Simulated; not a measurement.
Geometry relaxation, with input and output: Ti₁₂HO₂₄ (charge +1) (part 1 of 4)

Ti₁₂HO₂₄ (defect cell, 37 atoms in the cell, total charge +1), computed with DFT, PBEsol, plane waves, PAW, no spin polarisation.

The structure derives from a Materials Project entry.

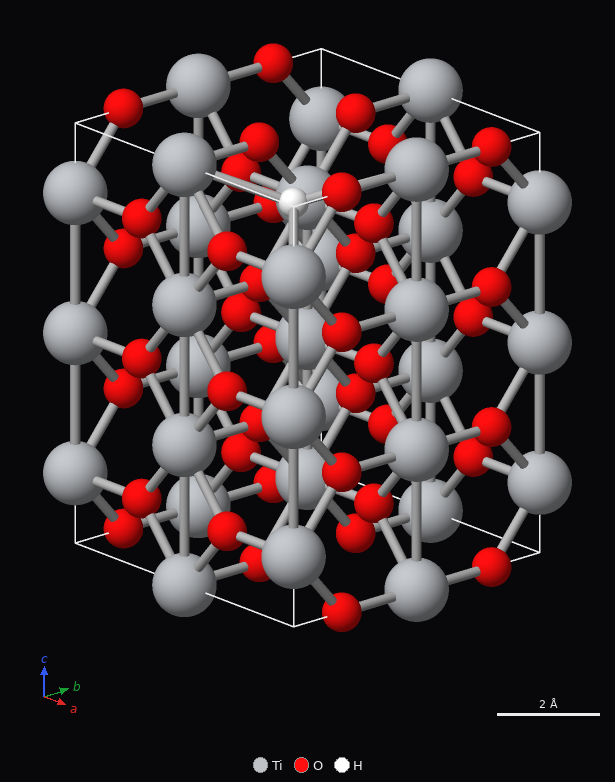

Figure 1. The input geometry (ball-and-stick view of the cell of the calculation, seen at an oblique angle).

**Input file**
```yaml
crystal:
  lattice:
    - [-4.5912433041, -4.5912433041, 0.0]
    - [-4.5912433041, 4.5912433041, 0.0]
    - [0.0, 0.0, -8.8170405773]
  atoms:
    - { symbol: Ti, position: [0.0, 0.5, 0.6666666667] }
    - { symbol: Ti, position: [0.0, 0.5, 0.3333333333] }
    - { symbol: Ti, position: [0.0, 0.5, 1.0] }
    - { symbol: Ti, position: [0.5, 0.0, 0.6666666667] }
    - { symbol: Ti, position: [0.5, 0.0, 0.3333333333] }
    - { symbol: Ti, position: [0.5, 0.0, 1.0] }
    - { symbol: Ti, position: [0.5, 0.5, 0.5] }
    - { symbol: Ti, position: [0.5, 0.5, 0.1666666667] }
    - { symbol: Ti, position: [0.5, 0.5, 0.8333333333] }
    - { symbol: Ti, position: [0.0, 0.0, 0.5] }
    - { symbol: Ti, position: [0.0, 0.0, 0.1666666667] }
    - { symbol: Ti, position: [0.0, 0.0, 0.8333333333] }
    - { symbol: O, position: [0.8044394774, 0.5, 0.5] }
    - { symbol: O, position: [0.8044394774, 0.5, 0.1666666667] }
    - { symbol: O, position: [0.8044394774, 0.5, 0.8333333333] }
    - { symbol: O, position: [0.3044394774, 0.0, 0.5] }
    - { symbol: O, position: [0.3044394774, 0.0, 0.1666666667] }
    - { symbol: O, position: [0.3044394774, 0.0, 0.8333333333] }
    - { symbol: O, position: [0.0, 0.1955605226, 0.6666666667] }
    - { symbol: O, position: [0.0, 0.1955605226, 0.3333333333] }
    - { symbol: O, position: [0.0, 0.1955605226, 1.0] }
    - { symbol: O, position: [0.5, 0.6955605226, 0.6666666667] }
    - { symbol: O, position: [0.5, 0.6955605226, 0.3333333333] }
    - { symbol: O, position: [0.5, 0.6955605226, 1.0] }
    - { symbol: O, position: [0.0, 0.8044394774, 0.3333333333] }
    - { symbol: O, position: [0.0, 0.8044394774, 0.0] }
    - { symbol: O, position: [0.0, 0.8044394774, 0.6666666667] }
    - { symbol: O, position: [0.5, 0.3044394774, 0.3333333333] }
    - { symbol: O, position: [0.5, 0.3044394774, 0.0] }
    - { symbol: O, position: [0.5, 0.3044394774, 0.6666666667] }
    - { symbol: O, position: [0.1955605226, 0.5, 0.5] }
    - { symbol: O, position: [0.1955605226, 0.5, 0.1666666667] }
    - { symbol: O, position: [0.1955605226, 0.5, 0.8333333333] }
    - { symbol: O, position: [0.6955605226, 0.0, 0.5] }
    - { symbol: O, position: [0.6955605226, 0.0, 0.1666666667] }
    - { symbol: O, position: [0.6955605226, 0.0, 0.8333333333] }
    - { symbol: H, position: [0.7393310962, 0.2312123825, 0.9163688782] }
total_charge: 1
basis:
  ecutwfc: "300 eV"
  xc_grid: 2
kpoints:
  mp_grid: { grid: [2, 2, 2], shift: [0.5, 0.5, 0.5] }
hamiltonian:
  xc: pbesol
scf:
  occupations: { method: gaussian, width: 0.02 }
output:
  forces: true
  eigenvalues: true
relax:
  adjacent_minimum: "off"
  f_tol: 0.02
  max_steps: 60
```

Run on 8 threads of Intel Xeon @ 2.50GHz (Skylake/Cascade Lake), 192 GiB of memory available, shared host.

Launch command:
```bash
dft run input.yaml --threads 8 --pin off --max-ram 20480MiB --backend cpu --events-out ev --progress --plain --runs-dir out
```

**What the program printed**
```
Warning: basis.ecutwfc = 300 eV is below the records' recommended 420 eV, and the density's cutoff is lower with it unless basis.ecutrho_ratio is high enough to keep the records' density cutoff: compare with a run at a higher cutoff
The last accepted step is kept in [file] (removed where the run ends without a failure and the disk answers)
Engine: dft, x86_64-unknown-linux-gnu
Pseudopotentials: kind: paw
Pseudopotential: Ti, paw, valence charge 12, recommended cutoff 420 eV (normal), Ti.paw
Pseudopotential: O, paw, valence charge 6, recommended cutoff 420 eV (normal), O.paw
Pseudopotential: H, paw, valence charge 1, recommended cutoff 420 eV (normal), H.paw
Functional definition: PBEsol
  exchange = pbesol_x
  correlation = pbesol_c
Crystal: 37 atoms, lattice volume = 371.718 Å³
Basis set: ecut = 300 eV, 4357 PW (Γ), exchange–correlation on 80×80×100 points (8 copies of the dense FFT grid, shifted against one another)
Bands: 181, of which v1, the nominal top of the filled ones, is band 144 counted from 1 (143 counted from 0)
Symmetry: 1 space group operations
Space group: P1 (ITA 1), of the structure as read, at distance tolerance 7.2e-5 Å
k-points: 4 of 8 (time reversal used)
Non-local potential: Ti, projectors of the file, l = 0: 3, l = 1: 2, l = 2: 3, l = 3: 1
Non-local potential: O, projectors of the file, l = 0: 2, l = 1: 2, l = 2: 1
Non-local potential: H, projectors of the file, l = 0: 2, l = 1: 1
PAW form: soft (Blöchl's): semilocal exchange-correlation on the pseudo side does not see the compensation charge
PAW frozen core: Ti, regenerated for the run's functional, and the local potential with it (the file was generated under x = pbe(κ = 0.804, μ = 0.2195149727645171), c = pbe(β = 0.06672455060314922))
PAW frozen core: O, regenerated for the run's functional, and the local potential with it (the file was generated under x = pbe(κ = 0.804, μ = 0.2195149727645171), c = pbe(β = 0.06672455060314922))
PAW one-centre angular grid: Ti, 590 points (default); XC on 64 Gauss nodes
PAW one-centre angular grid: O, 110 points (default); XC on 64 Gauss nodes
PAW one-centre angular grid: H, 110 points (default); XC on 64 Gauss nodes
Initial density: superposition of atomic densities (neutral atoms scaled as one to the charged cell's electrons: chi_scale 0, normalization atom), corrected by the library's trained network
Initial wavefunctions: pseudopotential atomic-orbital guess
Functional: x = pbesol(κ = 0.804, μ = 0.12345679012345678), c = pbesol(β = 0.046)
SCF iter   1: F=—  HF=-43209.381084 eV  |F-HF|=—  |Δ(HF+E_count)|=         —  Δρ=3.73e-2  dr2=3.31e0  ethr=1.77e-3  ⟨swp⟩=4.0  Hψ=2592  notcnv=0  defer=4
preconditioner: auto → Resta (q_TF=auto, 2.615 Å⁻¹)  ε∞=9.1  [insulator: Δε(μ)=1.980 eV  Ē_g=9.354 eV  σ=0.020 eV  W_gap=1.00  n_scr=122 (ndim 8)  ℏωp=26.7 eV  f_vac=0.014  D(μ)=0.00/eV (n_scr^D=0)  ε∞_Penn≈9.1]
SCF iter   2: F=—  HF=-43208.858142 eV  |F-HF|=—  |Δ(HF+E_count)|=   5.23e-1  Δρ=1.60e-2  dr2=8.03e-1  ethr=1.15e-3  ⟨swp⟩=2.5  Hψ=1193  notcnv=0  defer=120
SCF iter   3: F=—  HF=-43208.720350 eV  |F-HF|=—  |Δ(HF+E_count)|=   1.38e-1  Δρ=6.40e-3  dr2=3.60e-2  ethr=2.79e-4  ⟨swp⟩=2.0  Hψ=920  notcnv=0  defer=120
SCF iter   4: F=—  HF=-43208.726524 eV  |F-HF|=—  |Δ(HF+E_count)|=   6.17e-3  Δρ=1.47e-3  dr2=4.30e-3  ethr=1.25e-5  ⟨swp⟩=2.0  Hψ=1160  notcnv=0  defer=120
SCF iter   5: F=—  HF=-43208.722513 eV  |F-HF|=—  |Δ(HF+E_count)|=   4.01e-3  Δρ=6.54e-4  dr2=1.25e-3  ethr=1.49e-6  ⟨swp⟩=2.0  Hψ=1108  notcnv=0  defer=120
SCF iter   6: F=—  HF=-43208.722273 eV  |F-HF|=—  |Δ(HF+E_count)|=   2.40e-4  Δρ=1.70e-4  dr2=1.21e-4  ethr=4.35e-7  ⟨swp⟩=2.0  Hψ=988  notcnv=0  defer=120
SCF iter   7: F=—  HF=-43208.722278 eV  |F-HF|=—  |Δ(HF+E_count)|=   5.23e-6  Δρ=1.04e-4  dr2=5.18e-5  ethr=4.22e-8  ⟨swp⟩=2.0  Hψ=1148  notcnv=0  defer=120
SCF iter   8: F=—  HF=-43208.722274 eV  |F-HF|=—  |Δ(HF+E_count)|=   4.58e-6  Δρ=6.24e-5  dr2=1.56e-5  ethr=1.80e-8  ⟨swp⟩=2.0  Hψ=892  notcnv=0  defer=120
SCF iter   9: F=-43208.722271 eV  HF=-43208.722271 eV  |F-HF|=8.58e-8  |Δ(HF+E_count)|=   2.32e-6  Δρ=1.31e-5  dr2=7.42e-7  ethr=3.47e-9  ⟨swp⟩=8.0  Hψ=2877  notcnv=0
SCF 1 converged in 9 iterations: F = -43208.722271 eV  dr2 = 7.42e-7
  greatest PAW one-centre occupation: 1.000 electrons in one spin orbital (limit 2), on the Ti atom at site 5 (counted from 0), in its partial waves of l = 1
relax step   1: F+E_penalty+E_count = -43208.72227148 eV  Δ(F+E_penalty+E_count) = +0.000e0 eV  max|allowed force component| = 1.805e0 eV/Å  Δτ_max = 0.0000 Å  (9 SCF iters, dr2 threshold 1.00e-5 eV, accepted)
Initial density: handed on by an earlier stage of this run
Initial wavefunctions: those handed on with the density
iter 1 solved again at ethr=2.31e-5 eV; its pass at ethr=3.10e-3 eV (dr2=6.66e-2 eV) is discarded
SCF iter   1: F=—  HF=-43209.420900 eV  |F-HF|=—  |Δ(HF+E_count)|=         —  Δρ=6.69e-3  dr2=6.70e-2  ethr=2.31e-5  ⟨swp⟩=2.0  Hψ=2147  notcnv=0  defer=120
preconditioner: auto → Resta (q_TF=auto, 2.615 Å⁻¹)  ε∞=8.7  [insulator: Δε(μ)=2.428 eV  Ē_g=9.597 eV  σ=0.020 eV  W_gap=1.00  n_scr=122 (ndim 8)  ℏωp=26.7 eV  f_vac=0.020  D(μ)=0.00/eV (n_scr^D=0)  ε∞_Penn≈8.7]
SCF iter   2: F=—  HF=-43209.415511 eV  |F-HF|=—  |Δ(HF+E_count)|=   5.39e-3  Δρ=3.52e-3  dr2=1.70e-2  ethr=2.31e-5  ⟨swp⟩=2.0  Hψ=920  notcnv=0  defer=120
SCF iter   3: F=—  HF=-43209.416299 eV  |F-HF|=—  |Δ(HF+E_count)|=   7.88e-4  Δρ=1.62e-3  dr2=6.79e-3  ethr=5.91e-6  ⟨swp⟩=2.0  Hψ=920  notcnv=0  defer=120
SCF iter   4: F=—  HF=-43209.415597 eV  |F-HF|=—  |Δ(HF+E_count)|=   7.02e-4  Δρ=3.47e-4  dr2=4.74e-4  ethr=2.36e-6  ⟨swp⟩=2.0  Hψ=892  notcnv=0  defer=120
SCF iter   5: F=—  HF=-43209.415558 eV  |F-HF|=—  |Δ(HF+E_count)|=   3.95e-5  Δρ=1.88e-4  dr2=1.05e-4  ethr=1.65e-7  ⟨swp⟩=2.0  Hψ=1108  notcnv=0  defer=120
SCF iter   6: F=-43209.415555 eV  HF=-43209.415558 eV  |F-HF|=2.80e-6  |Δ(HF+E_count)|=   2.59e-7  Δρ=6.35e-5  dr2=1.64e-5  ethr=3.47e-8  ⟨swp⟩=8.0  Hψ=2715  notcnv=0
SCF 2 converged in 6 iterations: F = -43209.415555 eV  dr2 = 1.64e-5
[... from here on the iterations of each SCF are left out, up to the last one ...]
relax step   2: F+E_penalty+E_count = -43209.41555537 eV  Δ(F+E_penalty+E_count) = -6.933e-1 eV  max|allowed force component| = 1.146e0 eV/Å  Δτ_max = 0.1227 Å  (6 SCF iters, dr2 threshold 1.00e-4 eV, accepted)
preconditioner: auto → Resta (q_TF=auto, 2.615 Å⁻¹)  ε∞=8.7  [insulator: Δε(μ)=2.445 eV  Ē_g=9.601 eV  σ=0.020 eV  W_gap=1.00  n_scr=122 (ndim 8)  ℏωp=26.7 eV  f_vac=0.021  D(μ)=0.00/eV (n_scr^D=0)  ε∞_Penn≈8.7]
SCF 3 converged in 7 iterations: F = -43210.015090 eV  dr2 = 7.73e-6
relax step   3: F+E_penalty+E_count = -43210.01508967 eV  Δ(F+E_penalty+E_count) = -5.995e-1 eV  max|allowed force component| = 1.558e0 eV/Å  Δτ_max = 0.1905 Å  (7 SCF iters, dr2 threshold 8.20e-5 eV, accepted)
preconditioner: auto → Resta (q_TF=auto, 2.615 Å⁻¹)  ε∞=8.7  [insulator: Δε(μ)=2.407 eV  Ē_g=9.634 eV  σ=0.020 eV  W_gap=1.00  n_scr=122 (ndim 8)  ℏωp=26.7 eV  f_vac=0.021  D(μ)=0.00/eV (n_scr^D=0)  ε∞_Penn≈8.7]
SCF 4 converged in 7 iterations: F = -43210.341001 eV  dr2 = 9.27e-6
relax step   4: F+E_penalty+E_count = -43210.34100050 eV  Δ(F+E_penalty+E_count) = -3.259e-1 eV  max|allowed force component| = 2.217e0 eV/Å  Δτ_max = 0.1966 Å  (7 SCF iters, dr2 threshold 1.00e-4 eV, accepted)
preconditioner: auto → Resta (q_TF=auto, 2.615 Å⁻¹)  ε∞=8.7  [insulator: Δε(μ)=2.413 eV  Ē_g=9.615 eV  σ=0.020 eV  W_gap=1.00  n_scr=122 (ndim 8)  ℏωp=26.7 eV  f_vac=0.020  D(μ)=0.00/eV (n_scr^D=0)  ε∞_Penn≈8.7]
SCF 5 converged in 6 iterations: F = -43210.675785 eV  dr2 = 1.36e-5
relax step   5: F+E_penalty+E_count = -43210.67578472 eV  Δ(F+E_penalty+E_count) = -3.348e-1 eV  max|allowed force component| = 8.212e-1 eV/Å  Δτ_max = 0.0888 Å  (6 SCF iters, dr2 threshold 1.00e-4 eV, accepted)
preconditioner: auto → Resta (q_TF=auto, 2.615 Å⁻¹)  ε∞=8.7  [insulator: Δε(μ)=2.432 eV  Ē_g=9.643 eV  σ=0.020 eV  W_gap=1.00  n_scr=122 (ndim 8)  ℏωp=26.7 eV  f_vac=0.019  D(μ)=0.00/eV (n_scr^D=0)  ε∞_Penn≈8.7]
SCF 6 converged in 6 iterations: F = -43210.897399 eV  dr2 = 2.74e-5
relax step   6: F+E_penalty+E_count = -43210.89739858 eV  Δ(F+E_penalty+E_count) = -2.216e-1 eV  max|allowed force component| = 4.165e-1 eV/Å  Δτ_max = 0.2000 Å  (6 SCF iters, dr2 threshold 9.25e-5 eV, accepted)
preconditioner: auto → Resta (q_TF=auto, 2.615 Å⁻¹)  ε∞=8.7  [insulator: Δε(μ)=2.440 eV  Ē_g=9.647 eV  σ=0.020 eV  W_gap=1.00  n_scr=122 (ndim 8)  ℏωp=26.7 eV  f_vac=0.020  D(μ)=0.00/eV (n_scr^D=0)  ε∞_Penn≈8.7]
SCF 7 converged in 6 iterations: F = -43210.979225 eV  dr2 = 1.73e-5
relax step   7: F+E_penalty+E_count = -43210.97922497 eV  Δ(F+E_penalty+E_count) = -8.183e-2 eV  max|allowed force component| = 1.837e-1 eV/Å  Δτ_max = 0.2000 Å  (6 SCF iters, dr2 threshold 2.38e-5 eV, accepted)
preconditioner: auto → Resta (q_TF=auto, 2.615 Å⁻¹)  ε∞=8.6  [insulator: Δε(μ)=2.469 eV  Ē_g=9.672 eV  σ=0.020 eV  W_gap=1.00  n_scr=122 (ndim 8)  ℏωp=26.7 eV  f_vac=0.020  D(μ)=0.00/eV (n_scr^D=0)  ε∞_Penn≈8.6]
SCF 8 converged in 8 iterations: F = -43211.041502 eV  dr2 = 2.13e-6
relax step   8: F+E_penalty+E_count = -43211.04150194 eV  Δ(F+E_penalty+E_count) = -6.228e-2 eV  max|allowed force component| = 3.088e-1 eV/Å  Δτ_max = 0.2000 Å  (8 SCF iters, dr2 threshold 6.57e-6 eV, accepted)
preconditioner: auto → Resta (q_TF=auto, 2.615 Å⁻¹)  ε∞=8.6  [insulator: Δε(μ)=2.496 eV  Ē_g=9.702 eV  σ=0.020 eV  W_gap=1.00  n_scr=122 (ndim 8)  ℏωp=26.7 eV  f_vac=0.020  D(μ)=0.00/eV (n_scr^D=0)  ε∞_Penn≈8.6]
SCF 9 converged in 6 iterations: F = -43211.071457 eV  dr2 = 6.63e-6
relax step   9: F+E_penalty+E_count = -43211.07145746 eV  Δ(F+E_penalty+E_count) = -2.996e-2 eV  max|allowed force component| = 1.403e-1 eV/Å  Δτ_max = 0.0460 Å  (6 SCF iters, dr2 threshold 1.86e-5 eV, accepted)
preconditioner: auto → Resta (q_TF=auto, 2.615 Å⁻¹)  ε∞=8.5  [insulator: Δε(μ)=2.531 eV  Ē_g=9.735 eV  σ=0.020 eV  W_gap=1.00  n_scr=122 (ndim 8)  ℏωp=26.7 eV  f_vac=0.019  D(μ)=0.00/eV (n_scr^D=0)  ε∞_Penn≈8.5]
SCF 10 converged in 7 iterations: F = -43211.094801 eV  dr2 = 3.16e-6
relax step  10: F+E_penalty+E_count = -43211.09480116 eV  Δ(F+E_penalty+E_count) = -2.334e-2 eV  max|allowed force component| = 1.160e-1 eV/Å  Δτ_max = 0.0759 Å  (7 SCF iters, dr2 threshold 4.06e-6 eV, accepted)
preconditioner: auto → Resta (q_TF=auto, 2.615 Å⁻¹)  ε∞=8.5  [insulator: Δε(μ)=2.536 eV  Ē_g=9.740 eV  σ=0.020 eV  W_gap=1.00  n_scr=122 (ndim 8)  ℏωp=26.7 eV  f_vac=0.019  D(μ)=0.00/eV (n_scr^D=0)  ε∞_Penn≈8.5]
SCF 11 converged in 6 iterations: F = -43211.098893 eV  dr2 = 1.47e-6
relax step  11: F+E_penalty+E_count = -43211.09889263 eV  Δ(F+E_penalty+E_count) = -4.091e-3 eV  max|allowed force component| = 3.741e-2 eV/Å  Δτ_max = 0.0113 Å  (6 SCF iters, dr2 threshold 2.78e-6 eV, accepted)
preconditioner: auto → Resta (q_TF=auto, 2.615 Å⁻¹)  ε∞=8.5  [insulator: Δε(μ)=2.533 eV  Ē_g=9.739 eV  σ=0.020 eV  W_gap=1.00  n_scr=122 (ndim 8)  ℏωp=26.7 eV  f_vac=0.019  D(μ)=0.00/eV (n_scr^D=0)  ε∞_Penn≈8.5]
SCF 12 converged in 7 iterations: F = -43211.099338 eV  dr2 = 2.94e-8
relax step  12: F+E_penalty+E_count = -43211.09933837 eV  Δ(F+E_penalty+E_count) = -4.457e-4 eV  max|allowed force component| = 1.467e-2 eV/Å  Δτ_max = 0.0084 Å  (7 SCF iters, accepted)
SCF iter   1: F=—  HF=-43211.101763 eV  |F-HF|=—  |Δ(HF+E_count)|=         —  Δρ=1.77e-3  dr2=6.21e-3  ethr=1.86e-5  ⟨swp⟩=2.0  Hψ=1412  notcnv=0  defer=120
preconditioner: auto → Resta (q_TF=auto, 2.615 Å⁻¹)  ε∞=8.5  [insulator: Δε(μ)=2.532 eV  Ē_g=9.740 eV  σ=0.020 eV  W_gap=1.00  n_scr=122 (ndim 8)  ℏωp=26.7 eV  f_vac=0.019  D(μ)=0.00/eV (n_scr^D=0)  ε∞_Penn≈8.5]
SCF iter   2: F=—  HF=-43211.100354 eV  |F-HF|=—  |Δ(HF+E_count)|=   1.41e-3  Δρ=9.29e-4  dr2=1.82e-3  ethr=2.16e-6  ⟨swp⟩=1.0  Hψ=836  notcnv=0  defer=120
SCF iter   3: F=—  HF=-43211.099857 eV  |F-HF|=—  |Δ(HF+E_count)|=   4.97e-4  Δρ=3.29e-4  dr2=4.17e-4  ethr=6.33e-7  ⟨swp⟩=2.0  Hψ=1080  notcnv=0  defer=120
SCF iter   4: F=—  HF=-43211.099802 eV  |F-HF|=—  |Δ(HF+E_count)|=   5.48e-5  Δρ=7.95e-5  dr2=1.81e-5  ethr=1.45e-7  ⟨swp⟩=2.0  Hψ=923  notcnv=0  defer=120
SCF iter   5: F=—  HF=-43211.099363 eV  |F-HF|=—  |Δ(HF+E_count)|=   4.39e-4  Δρ=4.27e-5  dr2=5.69e-6  ethr=6.28e-9  ⟨swp⟩=2.0  Hψ=1180  notcnv=0  defer=120
SCF iter   6: F=—  HF=-43211.099362 eV  |F-HF|=—  |Δ(HF+E_count)|=   6.82e-7  Δρ=1.63e-5  dr2=7.69e-7  ethr=1.97e-9  ⟨swp⟩=2.0  Hψ=932  notcnv=0  defer=120
SCF iter   7: F=—  HF=-43211.099362 eV  |F-HF|=—  |Δ(HF+E_count)|=   5.22e-8  Δρ=8.29e-6  dr2=2.26e-7  ethr=2.67e-10  ⟨swp⟩=2.0  Hψ=954  notcnv=0  defer=120
SCF iter   8: F=-43211.099362 eV  HF=-43211.099362 eV  |F-HF|=8.66e-9  |Δ(HF+E_count)|=   1.29e-8  Δρ=3.00e-6  dr2=2.89e-8  ethr=3.47e-11  ⟨swp⟩=9.2  Hψ=2963  notcnv=0
SCF 13 converged in 8 iterations: F = -43211.099362 eV  dr2 = 2.89e-8
relax step  13: F+E_penalty+E_count = -43211.09936217 eV  Δ(F+E_penalty+E_count) = -2.380e-5 eV  max|allowed force component| = 1.834e-2 eV/Å  Δτ_max = 0.0208 Å  (8 SCF iters, accepted)
```

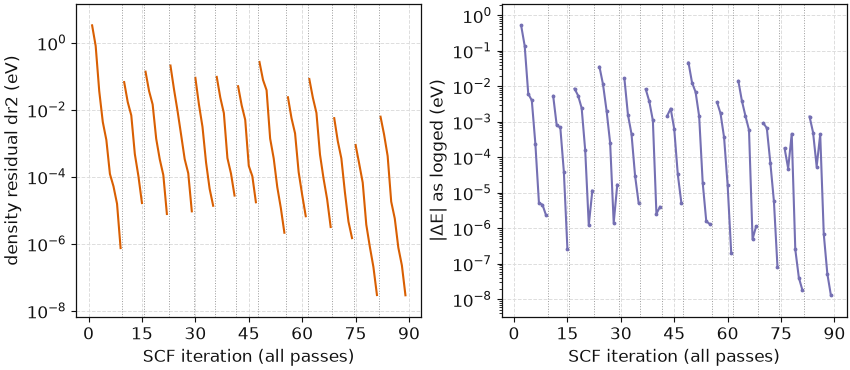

Figure 2. Convergence of the self-consistent field: density residual dr2 and size of the energy change against the SCF iteration. The dotted lines part the SCF passes of the relaxation: geometry steps, rejected trials and re-solves on a re-selected basis. The 13 passes take 6 to 9 iterations each, 89 in all.

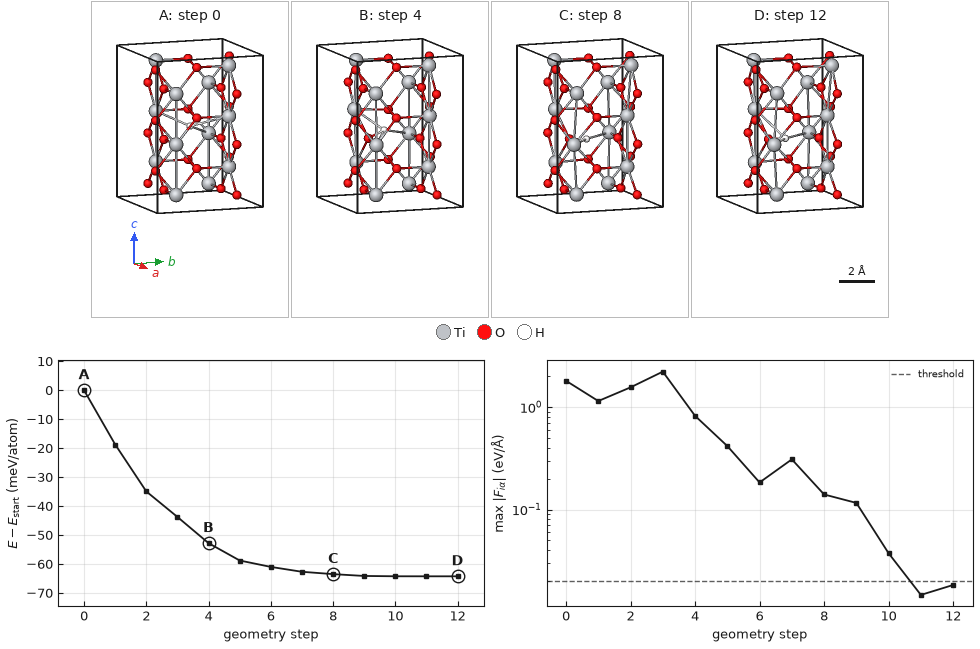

Figure 3. Frames of the relaxation (ball-and-stick view of the cell of the calculation (origin shifted), seen slightly off an axis) above the curves, on which the letters mark them (the first geometry is step 0 here and step 1 in the log).

The run behind this (37 atoms in its input) took 66 s (wall time) on 8 threads of Intel Xeon Platinum 8259CL (Skylake/Cascade Lake). The machine was shared, so the time is rough. The program was a development build.
